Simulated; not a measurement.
# What a change does: single-point calculation on VPbO$_{3}$

System: VPbO$_{3}$ (P4mm, 5 atoms in the cell).
Method of run 1: DFT, PBE, PAW, plane waves, scalar-relativistic, spin-polarised.

The structure derives from an entry of the Crystallography Open Database. Text and figures count atoms from 1; the logs count them from 0 in places.

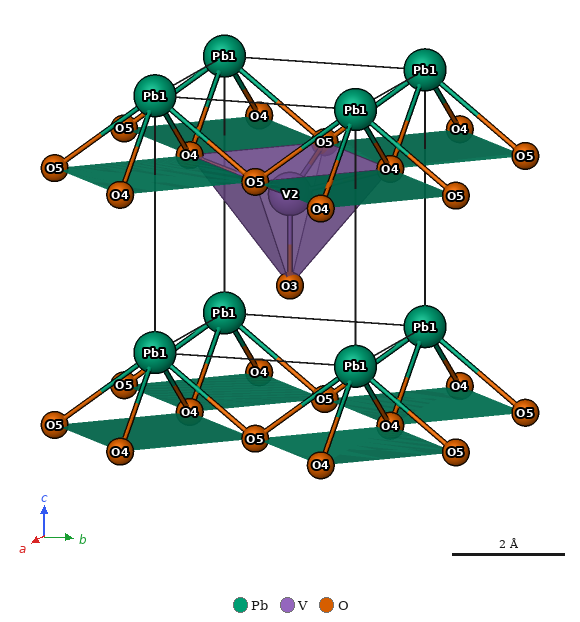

Fig. 1: The structure (polyhedral view of the cell of the calculation, seen slightly off an axis; polyhedra are completed across the faces of the cell; atoms are numbered from 1 in the order of the input). An atom can appear more than once, as a periodic image.

Input file, run 1:
```yaml
crystal:
  lattice:
    - [3.80721, 0.0, 0.0]
    - [0.0, 3.80721, 0.0]
    - [0.0, 0.0, 4.69819]
  atoms:
    - { symbol: Pb, position: [0.0, 0.0, 0.0] }
    - { symbol: V, position: [0.5, 0.5, 0.5674], spin: 1.0 }
    - { symbol: O, position: [0.5, 0.5, 0.2102] }
    - { symbol: O, position: [0.5, 0.0, 0.6915] }
    - { symbol: O, position: [0.0, 0.5, 0.6915] }
magnetization:
  spin_polarized: true
  initial_magnetization: 1
  spin_locking: { lock_magnetization: hard }
hamiltonian:
  xc: pbe
  pseudopotentials: { kind: paw }
basis:
  ecutwfc: 420
kpoints:
  mp_grid: { grid: [6, 6, 5] }
scf:
  occupations: { method: fermi_dirac, width: 0.02 }
  lower_state_search: "off"
  max_iter: 150
output:
  forces: true
  stress: true
```

Command:
```bash
dft run input.yaml --threads 2 --pin off --max-ram 5120MiB --backend cpu --events-out ev --progress --plain --runs-dir out
```

Hardware: 2 threads of Arm Neoverse V2, 112 GiB of memory available, shared host.

Output, shortened to warnings, some set-up lines, iterations and results (run 1):
```
Warning: output.stress: scf.convergence.dr2_threshold = 1e-7 eV (the SCF's general default) is looser than the 5e-10 eV advised for a printed stress (1e-10 eV for each atom of the cell: 5). What an SCF threshold leaves in a stress goes as its square root, and in the free energy as the threshold itself, and one threshold admits the most on a small cell: of the crystals measured, under no hybrid …
Basis set: ecut = 420 eV, 1311 PW (Γ), exchange–correlation on 54×54×64 points (8 copies of the dense FFT grid, shifted against one another)
Symmetry: 8 space group operations
k-points: 30 of 180 (time reversal used)
Initial density: superposition of atomic densities (chi_scale 0.1, normalization cell, long waves kept (reshape's long-wave potential 0.01 eV rms))
[...]
SCF iter   1: F=—  HF=-16524.696817 eV  |F-HF|=—  |Δ(HF+E_count)|=         —  Δρ=6.50e-2 (↑6.50e-2 ↓5.39e-2)  dr2=1.45e1  dr2_m=1.17e-1  M=1.000 μB ∫|m|=1.262 μB  β_m=0.30  …
SCF iter   2: F=—  HF=-16523.525494 eV  |F-HF|=—  |Δ(HF+E_count)|=    1.17e0  Δρ=3.34e-2 (↑3.34e-2 ↓2.86e-2)  dr2=2.49e0  dr2_m=8.92e-2  M=1.000 μB ∫|m|=1.170 μB  β_m=0.30  …
SCF iter   3: F=—  HF=-16523.255387 eV  |F-HF|=—  |Δ(HF+E_count)|=   2.70e-1  Δρ=2.18e-2 (↑2.18e-2 ↓1.70e-2)  dr2=1.29e0  dr2_m=5.51e-2  M=1.000 μB ∫|m|=1.214 μB  β_m=0.50  …
SCF iter   4: F=—  HF=-16523.084449 eV  |F-HF|=—  |Δ(HF+E_count)|=   1.71e-1  Δρ=7.77e-3 (↑7.77e-3 ↓6.53e-3)  dr2=2.71e-1  dr2_m=3.89e-3  M=1.000 μB ∫|m|=1.231 μB  β_m=0.58  …
SCF iter   5: F=—  HF=-16523.050958 eV  |F-HF|=—  |Δ(HF+E_count)|=   3.35e-2  Δρ=2.27e-3 (↑2.27e-3 ↓2.16e-3)  dr2=2.16e-2  dr2_m=4.05e-4  M=1.000 μB ∫|m|=1.222 μB  β_m=0.79  …
SCF iter   6: F=—  HF=-16523.053987 eV  |F-HF|=—  |Δ(HF+E_count)|=   3.03e-3  Δρ=1.08e-3 (↑1.03e-3 ↓1.08e-3)  dr2=5.11e-3  dr2_m=7.62e-6  M=1.000 μB ∫|m|=1.214 μB  β_m=0.78  …
SCF iter   7: F=—  HF=-16523.054052 eV  |F-HF|=—  |Δ(HF+E_count)|=   6.54e-5  Δρ=7.72e-4 (↑7.72e-4 ↓6.46e-4)  dr2=1.38e-3  dr2_m=6.81e-6  M=1.000 μB ∫|m|=1.211 μB  β_m=0.69  …
SCF iter   8: F=—  HF=-16523.053955 eV  |F-HF|=—  |Δ(HF+E_count)|=   9.71e-5  Δρ=2.59e-4 (↑2.59e-4 ↓2.31e-4)  dr2=2.44e-4  dr2_m=9.36e-7  M=1.000 μB ∫|m|=1.210 μB  β_m=0.85  …
SCF iter   9: F=—  HF=-16523.053962 eV  |F-HF|=—  |Δ(HF+E_count)|=   7.72e-6  Δρ=7.51e-5 (↑7.51e-5 ↓5.98e-5)  dr2=1.56e-5  dr2_m=1.16e-7  M=1.000 μB ∫|m|=1.209 μB  β_m=0.92  …
SCF iter  10: F=—  HF=-16523.053960 eV  |F-HF|=—  |Δ(HF+E_count)|=   2.52e-6  Δρ=1.77e-5 (↑1.77e-5 ↓1.72e-5)  dr2=1.46e-6  dr2_m=1.43e-9  M=1.000 μB ∫|m|=1.209 μB  β_m=0.96  …
SCF iter  11: F=—  HF=-16523.053960 eV  |F-HF|=—  |Δ(HF+E_count)|=   4.00e-7  Δρ=1.22e-5 (↑1.22e-5 ↓1.07e-5)  dr2=3.87e-7  dr2_m=7.35e-10  M=1.000 μB ∫|m|=1.209 μB  β_m=0.98  …
SCF iter  12: F=-16523.053960 eV  HF=-16523.053960 eV  |F-HF|=1.78e-8  |Δ(HF+E_count)|=   5.42e-8  Δρ=5.61e-6 (↑5.44e-6 ↓5.61e-6)  dr2=8.21e-8  dr2_m=2.42e-11  M=1.000 μB …
SCF 1 converged in 12 iterations: F = -16523.053960 eV  dr2 = 8.21e-8
SCF converged after 12 iterations
Stability checked in part: among states of this total moment the steps that led to this state did not find it unstable. No probe was made; neither looks for a lower state of another moment (fixed_total_moment; see scf.lower_state_search)
Magnetization: 1.0000 μB (23.0000 up, 22.0000 down)
Absolute magnetization: 1.2118 μB (∫|ρ↑−ρ↓|, with the PAW one-centre terms)
Spin contamination: 0.0103 ħ² per cell (⟨S²⟩ above its minimum at these occupations)
Per-site moments (μB) at R_I (Å): [(0.005275824208827897, 0.986940025254575), (0.6941165875267217, 0.69225480555), (-0.06484353153430737, 0.69225480555), (0.007778140279404691, 0.8212432560594579), (0.007778140279404784, 0.8212432560594579)]
Free energy (F): -16523.053960 eV
Harris-Foulkes:  -16523.053960 eV  (|F-HF|=1.78e-8)
Internal energy: -16523.053369 eV  (E = F + TS)
E sigma→0 (E₀):  -16523.053665 eV
Entropy (-TS):   -0.000591 eV (-0.118 meV/atom)
Fermi energy:    10.961696 (↑ 10.961696, ↓ 10.357979) eV
--- Per-component energies (eV) ---
  E_band       = -266.876444
  E_kinetic    = 1146.984011
  E_local      = -3339.133435  (includes V_loc(G=0)·N_el)
  E_nonlocal   = 446.898054
  E_hartree    = 1345.554707
  E_xc         = -572.783817
  E_vxc        = -580.227743  (∫ρ·V_xc dr)
  E_paw        = -11988.504014  (= ΣΔE_a)
  E_vpaw       = -632.512814  (= ΣTr[D̂ρ^β])
  E_aug_tail   = 0.007670  (compensation charges beyond the density's cutoff)
  E_ewald      = -3562.076545
  E_smearing   = -0.000591  (= −TS)
  E_closure    = -0.000000  (closes the sum)
  Σ components = -16523.053960   (vs F -16523.053960, Δ=0.00e0)
--- Forces (eV/Å), atoms counted from 1 ---
  atom   1  Pb    -0.00000000     0.00000000     0.41931095
  atom   2  V     -0.00000000     0.00000000    -0.73870226
  atom   3  O     -0.00000000     0.00000000     0.78528988
  atom   4  O      0.00000000     0.00000000    -0.23297609
  atom   5  O      0.00000000     0.00000000    -0.23297609
  max |Σ_I F_I| component: 5.36e-5 eV/Å
--- Stress (GPa, compression-positive) ---
        2.424534       0.000000       0.000000
        0.000000       2.424534       0.000000
        0.000000       0.000000       1.281255
  P = ⅓ Tr σ = 2.0434 GPa (20.434 kbar)
```

For run 2 the input was changed thus:
```diff
-    - { symbol: V, position: [0.5, 0.5, 0.5674], spin: 1.0 }
+    - { symbol: V, position: [0.5, 0.5, 0.5674], spin: 2.0 }
-  initial_magnetization: 1
-  spin_locking: { lock_magnetization: hard }
-  max_iter: 150
```

Predict how the results change.

The total moment is fixed by the input in run 1, so the state need not be the lowest. The energy is the same within 0.01 meV per atom. The SCF takes 16 iterations against 12. On the same kind of shared host run 2 took about 1.4 times as long.

Output, shortened to warnings, some set-up lines, iterations and results (run 2):
```
Basis set: ecut = 420 eV, 1311 PW (Γ), exchange–correlation on 54×54×64 points (8 copies of the dense FFT grid, shifted against one another)
Symmetry: 8 space group operations
k-points: 30 of 180 (time reversal used)
Initial density: superposition of atomic densities (chi_scale 0.1, normalization cell, long waves kept (reshape's long-wave potential 0.01 eV rms))
[...]
SCF iter   1: F=—  HF=-16524.539084 eV  |F-HF|=—  |Δ(HF+E_count)|=         —  Δρ=7.71e-2 (↑4.93e-2 ↓7.71e-2)  dr2=1.44e1  dr2_m=5.12e-1  M=0.980 μB ∫|m|=1.751 μB  β_m=0.30  …
SCF iter   2: F=—  HF=-16523.420947 eV  |F-HF|=—  |Δ(HF+E_count)|=    1.12e0  Δρ=4.40e-2 (↑4.40e-2 ↓3.53e-2)  dr2=2.45e0  dr2_m=4.94e-1  M=1.000 μB ∫|m|=1.388 μB  β_m=0.30  …
SCF iter   3: F=—  HF=-16523.196139 eV  |F-HF|=—  |Δ(HF+E_count)|=   2.25e-1  Δρ=2.69e-2 (↑2.54e-2 ↓2.69e-2)  dr2=1.29e0  dr2_m=2.47e-1  M=1.000 μB ∫|m|=1.413 μB  β_m=0.30  …
SCF iter   4: F=—  HF=-16522.991518 eV  |F-HF|=—  |Δ(HF+E_count)|=   2.05e-1  Δρ=1.87e-2 (↑1.72e-2 ↓1.87e-2)  dr2=2.66e-1  dr2_m=1.39e-1  M=1.000 μB ∫|m|=1.368 μB  β_m=0.30  …
SCF iter   5: F=—  HF=-16523.013131 eV  |F-HF|=—  |Δ(HF+E_count)|=   2.16e-2  Δρ=1.83e-2 (↑1.83e-2 ↓8.53e-3)  dr2=1.31e-1  dr2_m=9.69e-2  M=1.000 μB ∫|m|=1.305 μB  β_m=0.30  …
[... 7 lines ...]
SCF iter  13: F=—  HF=-16523.053960 eV  |F-HF|=—  |Δ(HF+E_count)|=   6.44e-4  Δρ=4.47e-5 (↑4.47e-5 ↓3.18e-5)  dr2=6.56e-6  dr2_m=2.22e-7  M=1.000 μB ∫|m|=1.209 μB  β_m=0.88  …
SCF iter  14: F=—  HF=-16523.053960 eV  |F-HF|=—  |Δ(HF+E_count)|=   7.38e-8  Δρ=2.37e-5 (↑2.37e-5 ↓1.01e-5)  dr2=1.14e-6  dr2_m=8.58e-8  M=1.000 μB ∫|m|=1.209 μB  β_m=0.94  …
SCF iter  15: F=-16523.053960 eV  HF=-16523.053960 eV  |F-HF|=3.68e-9  |Δ(HF+E_count)|=   1.49e-7  Δρ=6.21e-6 (↑6.21e-6 ↓5.45e-6)  dr2=7.04e-8  dr2_m=5.58e-9  M=1.000 μB …
SCF iter  16: F=-16523.053960 eV  HF=-16523.053960 eV  |F-HF|=2.64e-9  |Δ(HF+E_count)|=   2.38e-8  Δρ=1.37e-6 (↑1.37e-6 ↓1.23e-6)  dr2=6.67e-9  dr2_m=1.26e-10  M=1.000 μB …
SCF 1 converged in 16 iterations: F = -16523.053960 eV  dr2 = 6.67e-9
SCF converged after 16 iterations
Magnetization: 1.0000 μB (23.0000 up, 22.0000 down)
Absolute magnetization: 1.2118 μB (∫|ρ↑−ρ↓|, with the PAW one-centre terms)
Spin contamination: 0.0103 ħ² per cell (⟨S²⟩ above its minimum at these occupations)
Per-site moments (μB) at R_I (Å): [(0.005276141621119444, 0.986940025254575), (0.6941182097395652, 0.69225480555), (-0.06484438451855219, 0.69225480555), (0.007776687092048271, 0.8212432560594579), (0.0077766870920482995, 0.8212432560594579)]
Free energy (F): -16523.053960 eV
Harris-Foulkes:  -16523.053960 eV  (|F-HF|=2.64e-9)
Internal energy: -16523.053369 eV  (E = F + TS)
E sigma→0 (E₀):  -16523.053665 eV
Entropy (-TS):   -0.000591 eV (-0.118 meV/atom)
Fermi energy:    10.961752 eV
--- Per-component energies (eV) ---
  E_band       = -266.873013
  E_kinetic    = 1146.981924
  E_local      = -3339.129960  (includes V_loc(G=0)·N_el)
  E_nonlocal   = 446.897381
  E_hartree    = 1345.553324
  E_xc         = -572.783474
  E_vxc        = -580.227319  (∫ρ·V_xc dr)
  E_paw        = -11988.503688  (= ΣΔE_a)
  E_vpaw       = -632.512274  (= ΣTr[D̂ρ^β])
  E_aug_tail   = 0.007670  (compensation charges beyond the density's cutoff)
  E_ewald      = -3562.076545
  E_smearing   = -0.000591  (= −TS)
  E_closure    = -0.000000  (closes the sum)
  Σ components = -16523.053960   (vs F -16523.053960, Δ=0.00e0)
--- Forces (eV/Å), atoms counted from 1 ---
  atom   1  Pb    -0.00000000     0.00000000     0.41928069
  atom   2  V     -0.00000000     0.00000000    -0.73870417
  atom   3  O     -0.00000000     0.00000000     0.78532927
  atom   4  O      0.00000000     0.00000000    -0.23296717
  atom   5  O      0.00000000     0.00000000    -0.23296717
  max |Σ_I F_I| component: 2.86e-5 eV/Å
--- Stress (GPa, compression-positive) ---
        2.424924       0.000000       0.000000
        0.000000       2.424924       0.000000
        0.000000       0.000000       1.281510
  P = ⅓ Tr σ = 2.0438 GPa (20.438 kbar)
```

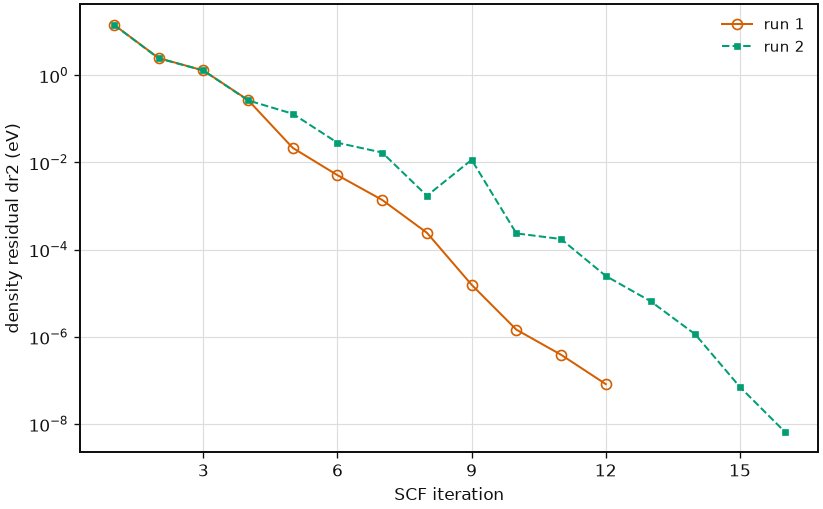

Fig. 2: Convergence of the two runs: density residual dr2 against the SCF iteration. Run 1 takes 12 iterations in all, and run 2 takes 16.

The two runs side by side:

| quantity | run 1 | run 2 |
| --- | --- | --- |
| outcome | converged | converged |
| free energy per atom (eV) | −3304.6108 | −3304.6108 |
| net moment of the cell (μB) | 1.00 | 1.00 |
| absolute moment of the cell (μB) | 1.21 | 1.21 |
| pressure (GPa) | 2.04 | 2.04 |
| largest force (eV/Å) | 0.785 | 0.785 |
| SCF iterations | 12 | 16 |
| irreducible k-points | 30 | 30 |
| plane waves at Γ | 1311 | 1311 |
| wall time (shared host) | 6.1 s | 8.7 s |

For both runs: Spin–orbit coupling is left out, which matters for Pb. For run 1: Warnings: the SCF threshold is looser than advised for the printed stress.
